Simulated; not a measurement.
# Hf2S (P6_3/mmc): relaxation of cell and atoms with LDA

Aim: the relaxation of cell and atoms of Hf2S with LDA.

Program: an electronic-structure code. These are calculated values, not measurements. Logs are shortened: lines on timing, memory, paths and dates and some standing lists are left out, and cuts for length are marked.

## Step 1: The crystal as given

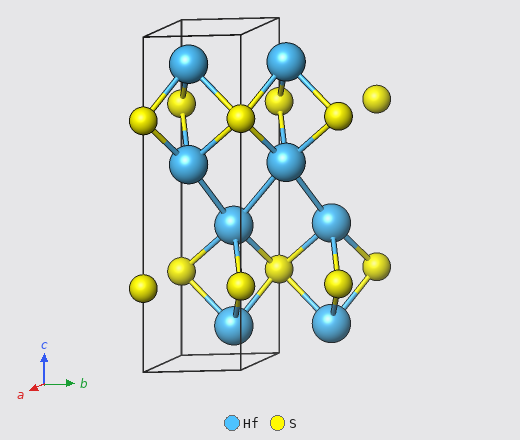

The structure, seen slightly off an axis (hafnium blue, sulfur yellow).

The cell comes from a database or a generator and needn't be the stable form of this composition.

## Step 2: Relaxation of cell and atoms, LDA

input.yaml reads:

```yaml
crystal:
  lattice:
    - [3.3742737662, 0.0, 0.0]
    - [-1.6871368831, 2.9222068008, 0.0]
    - [0.0, 0.0, 11.71740703]
  atoms:
    - { symbol: Hf, position: [0.3333333333, 0.6666666667, 0.10018836] }
    - { symbol: Hf, position: [0.6666666667, 0.3333333333, 0.60018836] }
    - { symbol: Hf, position: [0.3333333333, 0.6666666667, 0.39981164] }
    - { symbol: Hf, position: [0.6666666667, 0.3333333333, 0.89981164] }
    - { symbol: S, position: [0.0, 0.0, 0.25] }
    - { symbol: S, position: [0.0, 0.0, 0.75] }
hamiltonian:
  xc: lda
  pseudopotentials: { kind: paw }
kpoints:
  mp_grid: { grid: [9, 9, 3] }
scf:
  occupations: { method: fermi_dirac, width: 0.05 }
output:
  forces: true
  stress: true
  eigenvalues: true
  write_density: true
  write_potential: true
  elf: true
  volumetric_format: npy
relax:
  f_tol: 0.01
  max_steps: 40
  cell: { stress_tol: 0.05 }
```

Potentials or basis: built-in PAW.

Run with:

```sh
$ dft run input.yaml --threads 2 --pin off --max-ram 5632MiB --backend cpu --events-out ev --progress --plain --runs-dir out
```

The program printed:

```text
Warning: RAYON_NUM_THREADS=2 ignored (pool sized by the plan → 2); use --threads N
Engine: dft, x86_64-unknown-linux-gnu
Pseudopotentials: kind: paw
Pseudopotential: Hf, paw, valence charge 26, recommended cutoff 420 eV (normal), Hf.paw
Pseudopotential: S, paw, valence charge 6, recommended cutoff 420 eV (normal), S.paw
Functional definition: SPW92
  exchange = slater_x
  correlation = pw_c
Crystal: 6 atoms, lattice volume = 115.537 Å³
Basis set: ecut = 420 eV, 2271 PW (Γ)
Bands: 70, of which v1, the nominal top of the filled ones, is band 58 counted from 1 (57 counted from 0)
Symmetry: 24 space group operations
Space group: P63/mmc (ITA 194), of the structure as read, at distance tolerance 4.9e-5 Å
k-points: 24 of 243
Non-local potential: Hf, projectors of the file, l = 0: 3, l = 1: 2, l = 2: 2, l = 3: 3
Non-local potential: S, projectors of the file, l = 0: 2, l = 1: 2, l = 2: 2
PAW form: soft (Blöchl's): semilocal exchange-correlation on the pseudo side does not see the compensation charge
PAW frozen core: Hf, regenerated for the run's functional, and the local potential with it (the file was generated under x = pbe(κ = 0.804, μ = 0.2195149727645171), c = pbe(β = 0.06672455060314922))
PAW frozen core: S, regenerated for the run's functional, and the local potential with it (the file was generated under x = pbe(κ = 0.804, μ = 0.2195149727645171), c = pbe(β = 0.06672455060314922))
PAW one-centre angular grid: Hf, 590 points (default); XC on 64 Gauss nodes
PAW one-centre angular grid: S, 110 points (default); XC on 64 Gauss nodes
Initial density: superposition of atomic densities (neutral atoms: chi_scale 0, normalization atom), corrected by the library's trained network
Initial wavefunctions: pseudopotential atomic-orbital guess
Functional: x = slater, c = lda
SCF iter   1: F=—  HF=-63653.183462 eV  |F-HF|=—  |Δ(HF+E_count)|=         —  Δρ=6.57e-3  dr2=7.02e-2  ethr=1.77e-3  ⟨swp⟩=5.8  Hψ=5527  notcnv=0  defer=6
preconditioner: auto → Kerker (q_TF=auto, 2.730 Å⁻¹)  [metal: Δε(μ)=0.029 eV  Ē_g=17.084 eV  σ=0.050 eV  W_gap=0.14  n_scr=52 (ndim 8)  ℏωp=35.9 eV  f_vac=0.000  D(μ)=3.03/eV (n_scr^D=14)]
SCF iter   2: F=—  HF=-63653.175535 eV  |F-HF|=—  |Δ(HF+E_count)|=   7.93e-3  Δρ=4.24e-3  dr2=3.26e-2  ethr=6.05e-5  ⟨swp⟩=1.4  Hψ=2220  notcnv=0  defer=30
SCF iter   3: F=—  HF=-63653.172376 eV  |F-HF|=—  |Δ(HF+E_count)|=   3.16e-3  Δρ=1.62e-3  dr2=6.84e-3  ethr=2.81e-5  ⟨swp⟩=2.0  Hψ=2554  notcnv=0  defer=30
SCF iter   4: F=—  HF=-63653.166882 eV  |F-HF|=—  |Δ(HF+E_count)|=   5.49e-3  Δρ=7.74e-4  dr2=7.52e-4  ethr=5.90e-6  ⟨swp⟩=2.0  Hψ=2857  notcnv=0  defer=30
SCF iter   5: F=—  HF=-63653.166828 eV  |F-HF|=—  |Δ(HF+E_count)|=   5.36e-5  Δρ=2.69e-4  dr2=8.51e-5  ethr=6.48e-7  ⟨swp⟩=2.0  Hψ=3019  notcnv=0  defer=30
SCF iter   6: F=—  HF=-63653.166769 eV  |F-HF|=—  |Δ(HF+E_count)|=   5.94e-5  Δρ=5.97e-5  dr2=6.60e-6  ethr=7.34e-8  ⟨swp⟩=2.0  Hψ=3002  notcnv=0  defer=30
SCF iter   7: F=—  HF=-63653.166769 eV  |F-HF|=—  |Δ(HF+E_count)|=   6.15e-8  Δρ=2.10e-5  dr2=8.00e-7  ethr=5.69e-9  ⟨swp⟩=2.0  Hψ=3003  notcnv=0  defer=30
SCF iter   8: F=-63653.166769 eV  HF=-63653.166769 eV  |F-HF|=2.03e-8  |Δ(HF+E_count)|=   4.14e-7  Δρ=5.59e-6  dr2=3.22e-8  ethr=8.62e-11  ⟨swp⟩=11.2  Hψ=12730  notcnv=0
SCF 1 converged in 8 iterations: F = -63653.166769 eV  dr2 = 3.22e-8
relax step   1: F+E_penalty+E_count = -63653.16676860 eV  Δ(F+E_penalty+E_count) = +0.000e0 eV  max|allowed force component| = 1.302e-1 eV/Å  Δτ_max = 0.0000 Å  P = -6.315 GPa  Ω = 115.537 Å³  (8 SCF iters, dr2 threshold 1.00e-7 eV, accepted)
Crystal: 6 atoms, lattice volume = 101.382 Å³
Basis set: ecut = 420 eV, 2007 PW (Γ)
Initial density: handed on by an earlier stage of this run
[... 70 lines left out ...]
SCF iter   5: F=—  HF=-63653.277240 eV  |F-HF|=—  |Δ(HF+E_count)|=  6.26e-10  Δρ=4.54e-7  dr2=1.56e-10  ethr=2.82e-12  ⟨swp⟩=2.2  Hψ=3143  notcnv=0
SCF iter   6: F=-63653.277240 eV  HF=-63653.277240 eV  |F-HF|=0.00e0  |Δ(HF+E_count)|=  1.16e-10  Δρ=1.06e-7  dr2=2.39e-11  ethr=1.00e-12  ⟨swp⟩=7.5  Hψ=9578  notcnv=0
SCF 7 converged in 6 iterations: F = -63653.277240 eV  dr2 = 2.39e-11
relax step   7: F+E_penalty+E_count = -63653.27724012 eV  Δ(F+E_penalty+E_count) = +9.801e-4 eV  max|allowed force component| = 6.819e-5 eV/Å  Δτ_max = 0.0000 Å  P = -0.004 GPa  Ω = 110.260 Å³  stress off target by 1.39e-2 GPa  SCF on the basis re-selected at this cell (its energy is not comparable with the rows above)  (6 SCF iters)
basis re-selected at this cell: Δ(F+E_penalty+E_count) = +9.801e-4 eV, ΔP = +0.001 GPa vs the last step (what re-selecting the basis moved, of the pressure what is left beyond the Pulay correction that the steps carried, after the strain that the cell walked since its last selection, with what the two solves' SCF thresholds leave and, on support functions, any second-order correction that the steps lacked; it is no measure of the basis error at this ecutwfc). This SCF's stress stands 1.39e-2 GPa from its target on what of the cell is left free (relax.cell.stress_tol is 5.00e-2 GPa) and its largest allowed force component is 6.82e-5 eV/Å (relax.f_tol is 1.00e-2 eV/Å): within both
SCF converged after 6 iterations
Free energy (F): -63653.277240 eV
Harris-Foulkes:  -63653.277240 eV  (|F-HF|=0.00e0)
Internal energy: -63653.253421 eV  (E = F + TS)
E sigma→0 (E₀):  -63653.265330 eV
Entropy (-TS):   -0.023819 eV (-3.970 meV/atom)
Fermi energy:    19.102644 eV
--- Per-component energies (eV) ---
  E_band       = 161.939077
  E_kinetic    = 1924.440907
  E_local      = -21806.821520  (includes V_loc(G=0)·N_el)
  E_nonlocal   = -4872.658772
  E_hartree    = 10260.435674
  E_xc         = -1388.824215
  E_vxc        = -1249.799005  (∫ρ·V_xc dr)
  E_paw        = -27881.262796  (= ΣΔE_a)
  E_vpaw       = 5645.905788  (= ΣTr[D̂ρ^β])
  E_aug_tail   = -0.000003  (compensation charges beyond the density's cutoff)
  E_ewald      = -19898.698062
  E_core_change = 10.135365  (= ΣΔE_core)
  E_smearing   = -0.023819  (= −TS)
  E_closure    = 0.000000  (closes the sum)
  Σ components = -63653.277240   (vs F -63653.277240, Δ=0.00e0)
--- Forces (eV/Å), atoms counted from 1 ---
  atom   1  Hf    -0.00000000    -0.00000000    -0.00006819
  atom   2  Hf    -0.00000000     0.00000000    -0.00006819
  atom   3  Hf     0.00000000    -0.00000000     0.00006819
  atom   4  Hf     0.00000000     0.00000000     0.00006819
  atom   5  S     -0.00000000     0.00000000     0.00000000
  atom   6  S      0.00000000    -0.00000000    -0.00000000
  max |Σ_I F_I| component: 1.85e-17 eV/Å
--- Stress (GPa, compression-positive) ---
        0.001652       0.000000       0.000000
       -0.000000       0.001652       0.000000
        0.000000       0.000000      -0.013865
  P = ⅓ Tr σ = -0.0035 GPa (-0.035 kbar)
--- Band table (eV; the first three rows and the last of 24) ---
  k-point 0: bands = ["-42.9575", "-42.9537", "-42.9027", "-42.8988", "-12.0921", "-11.9494", "-11.5788", "-11.4644", "-11.4644", "-11.4532", "-11.4532", "-11.4209", "-11.3546", "-11.3546", "-11.3430", "-11.3430", "3.5628", "3.7080", "7.0240", "7.0289", "7.0289", "7.0385", "7.0423", "7.0423", "7.0429", "7.0429", "7.0490", "7.0490", "7.0535", "7.0544", "7.0664", "7.0737", "7.0764", "7.0789", "7.0789", "7.0802", "7.0802", "7.0804", "7.0870", "7.0870", "7.0949", "7.0949", "7.1237", "7.1238", "7.1277", "7.1278", "11.0646", "12.0184", "14.5654", "15.6493", "15.6493", "15.8617", "15.8617", "15.9061", "17.6818", "18.9782", "18.9874", "19.5119", "19.5119", "19.5988", "19.5988", "19.8906", "19.8906", "20.9676", "20.9676", "21.6700", "22.0810", "22.0810", "22.3766", "22.3766"]
  k-point 1: bands = ["-42.9566", "-42.9547", "-42.9017", "-42.8997", "-12.0634", "-11.9943", "-11.5301", "-11.4618", "-11.4618", "-11.4562", "-11.4562", "-11.4534", "-11.3514", "-11.3514", "-11.3457", "-11.3457", "3.5982", "3.6707", "7.0262", "7.0314", "7.0314", "7.0328", "7.0376", "7.0376", "7.0448", "7.0448", "7.0475", "7.0475", "7.0551", "7.0574", "7.0648", "7.0698", "7.0796", "7.0814", "7.0816", "7.0816", "7.0822", "7.0822", "7.0869", "7.0869", "7.0920", "7.0920", "7.1237", "7.1237", "7.1277", "7.1278", "11.2574", "11.7183", "14.9621", "15.6213", "15.6991", "15.6991", "15.8051", "15.8051", "17.7853", "18.2151", "19.4270", "19.4270", "19.4989", "19.4989", "19.9739", "20.3282", "20.3282", "21.0073", "21.0105", "21.0105", "21.6201", "21.6201", "22.0305", "22.0305"]
  k-point 2: bands = ["-42.9534", "-42.9496", "-42.9015", "-42.8976", "-12.0712", "-11.9338", "-11.6303", "-11.5415", "-11.4811", "-11.4695", "-11.4675", "-11.4053", "-11.3962", "-11.3816", "-11.3620", "-11.3501", "3.6967", "3.8134", "7.0287", "7.0290", "7.0298", "7.0412", "7.0416", "7.0430", "7.0438", "7.0463", "7.0471", "7.0521", "7.0572", "7.0597", "7.0713", "7.0722", "7.0762", "7.0766", "7.0776", "7.0807", "7.0810", "7.0849", "7.0862", "7.0881", "7.0915", "7.0942", "7.1189", "7.1192", "7.1222", "7.1225", "11.3469", "12.1973", "14.4254", "15.0636", "15.4963", "15.5447", "15.7639", "16.1834", "17.2964", "18.2774", "19.1417", "19.3110", "19.5201", "19.7049", "19.8586", "19.9134", "20.3761", "20.9705", "21.3700", "21.6956", "21.7422", "22.0108", "22.0175", "22.3227"]
  k-point 23: bands = ["-42.9042", "-42.9042", "-42.9006", "-42.9006", "-11.8897", "-11.8897", "-11.8404", "-11.8404", "-11.8294", "-11.8158", "-11.6160", "-11.6016", "-11.5271", "-11.5271", "-11.4681", "-11.4681", "4.9491", "4.9573", "7.0400", "7.0400", "7.0437", "7.0517", "7.0542", "7.0545", "7.0545", "7.0604", "7.0612", "7.0612", "7.0646", "7.0646", "7.0691", "7.0713", "7.0713", "7.0719", "7.0759", "7.0759", "7.0838", "7.0838", "7.0898", "7.0898", "7.1100", "7.1100", "7.1104", "7.1104", "7.1282", "7.1513", "12.4354", "12.4354", "12.7112", "12.7112", "13.4089", "13.4702", "17.2958", "17.4022", "17.8840", "17.8840", "18.3447", "18.3447", "19.1959", "19.1959", "21.1541", "21.5236", "22.0949", "22.0949", "22.5037", "22.5037", "22.8960", "23.4161", "23.4161", "23.6220"]
--- Relaxed structure (6 steps of the walk, 5 accepted, 1 SCFs on fresh bases) ---
  F+E_penalty+E_count = -63653.27724012 eV   max|allowed force component| = 6.819e-5 eV/Å   (the final SCF, on the basis selected at the relaxed cell)
  cell:  # Å, volume = 110.2595 Å³
    - [3.314095702571505, -3.2036586672738863e-34, -4.447595546757674e-35]
    - [-1.6570478512857525, 2.8700910689997605, 9.927259231880207e-35]
    - [-4.633378107787633e-34, 1.5444593692625444e-34, 11.59192002492361]
  atoms:
    - { symbol: Hf, position: [0.33333333333333326, 0.6666666666666665, 0.10082328146013442] }
    - { symbol: Hf, position: [0.6666666666666665, 0.33333333333333326, 0.6008232814601344] }
    - { symbol: Hf, position: [0.33333333333333326, 0.6666666666666665, 0.39917671853986547] }
    - { symbol: Hf, position: [0.6666666666666665, 0.33333333333333326, 0.8991767185398654] }
    - { symbol: S, position: [-2.3645617837473128e-33, -8.732637182253878e-34, 0.24999999999999994] }
    - { symbol: S, position: [1.3817542035734418e-33, 3.7896350036196076e-34, 0.7499999999999999] }
```

It took 37 s on 2 threads of Intel Xeon Platinum 8375C at 2.90GHz (Ice Lake), shared host; peak memory 0.56 GiB.

What came out:

| Property | Result |
| --- | --- |
| Free energy | -63653.2772 eV |
| Relaxed volume | 18.38 Å³/atom |
| Relaxed cell | a = 3.314 Å, b = 3.314 Å, c = 11.592 Å, α = 90.00°, β = 90.00°, γ = 120.00° |
| Space group after relaxing (to 0.05 Å) | P6_3/mmc (No. 194) |
| Energy gained by relaxing | 18.4 meV/atom |
| Ionic steps | 6 |
| Pressure after relaxing | 0.0 GPa |
| Band gap on the k mesh | none (metal or under the smearing width) |

The path:
```csv
step,energy change (eV),largest force (eV/Å),volume (Å³)
1,0.0000,0.1302,115.54
2,-0.1027,0.1219,111.15
3,-0.1080,0.1109,110.89
4,-0.1113,0.0260,110.17
5,-0.1115,0.0002,110.26
6,-0.1105,0.0001,110.26
```

Final structure:
```
Hf S
1.0
     3.31410    0.00000    0.00000
    -1.65705    2.87009    0.00000
     0.00000    0.00000   11.59192
Hf S
4 2
Direct
  0.33333 0.66667 0.10082
  0.66667 0.33333 0.60082
  0.33333 0.66667 0.39918
  0.66667 0.33333 0.89918
  0.00000 0.00000 0.25000
  0.00000 0.00000 0.75000
```

Levels at points of the mesh, in eV from the Fermi level:
```
           k point  band 55  band 56  band 57  band 58  band 59  band 60  band 61  band 62
(0.00, 0.00, 0.00)    -1.42    -0.12    -0.12     0.41     0.41     0.50     0.50     0.79
```

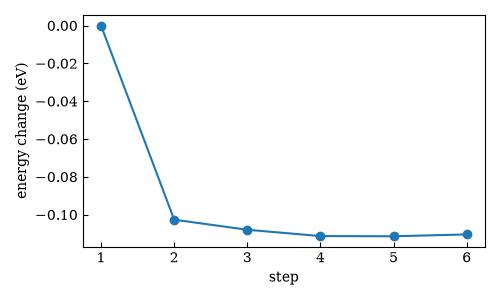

Energy along the run.

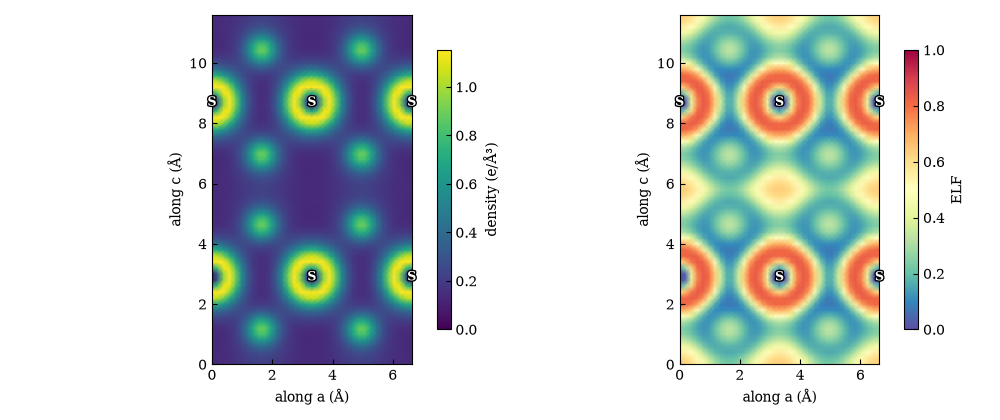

Density (left) and ELF (right) in the ac plane at y = 0.000 (fractional), which holds S. Only atoms in the plane are labelled. Both are smooth pseudo-fields of the valence electrons: close to the nuclei they are not physical.

Maxima of ELF: 0.87 beside S, off the lines to its neighbours, 0.9 Å from S; 0.83 between the atoms, 1.8 Å from Hf.

Caveat: the plane-wave basis is chosen anew once the cell has moved, so the energies of steps on either side of that aren't comparable; the PAW data sets come from PBE, with cores solved anew for the run's functional, which leaves a small shift of forces and pressure. The run has no spin-orbit coupling, so splittings on Hf are missing.
